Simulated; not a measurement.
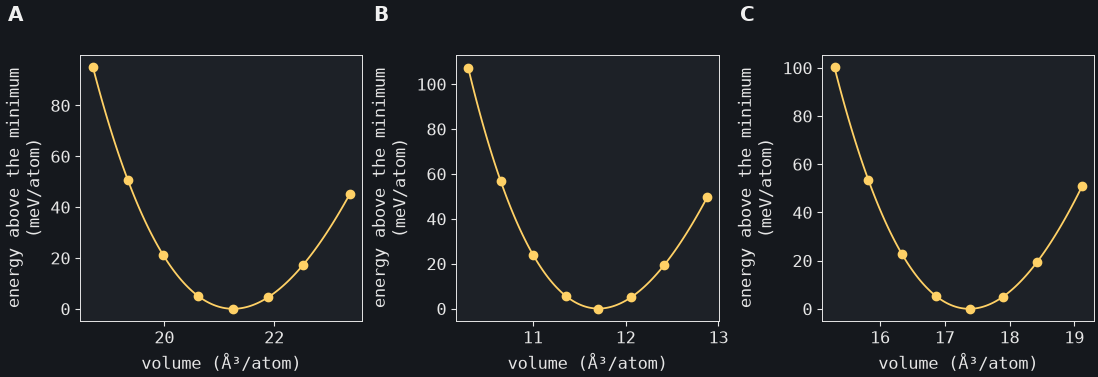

Each panel shows the energy above the minimum against volume for one of these solids: Si, C2/m (No. 12); Ti, Fm-3m (No. 225); ZnSnO₃, R3c (No. 161).

Calculation: third-order Birch-Murnaghan fit to density functional energies at scaled volumes of the given relaxed cell, shape and atoms relaxed at each volume (as far as symmetry leaves them free); energies count from the fitted minimum; plane waves with PAW datasets, Γ-centred k mesh. Level: PBE, no spin polarisation.

> Match the panels to the solids.

A is Si (energy above the minimum from 0.0 meV/atom to 95.0 meV/atom, V0 21.25 Å³/atom, B0 80 GPa); B is ZnSnO₃ (energy above the minimum from −0.1 meV/atom to 107.4 meV/atom, V0 11.71 Å³/atom, B0 161 GPa); C is Ti (energy above the minimum from 0.0 meV/atom to 100.2 meV/atom, V0 17.38 Å³/atom, B0 107 GPa).

For Si, limits of the calculation: a crossing between the sampled k points may be missed.

For ZnSnO₃, limits of the calculation: a crossing between the sampled k points may be missed.

Run times: 24 of the runs behind this needed 1.2 s to 3 min of wall time each (median 53 s), on 1 to 2 threads of various AMD EPYC, Arm Neoverse and Intel Xeon processors. The hosts were shared, so the times are rough. The program was a development build.
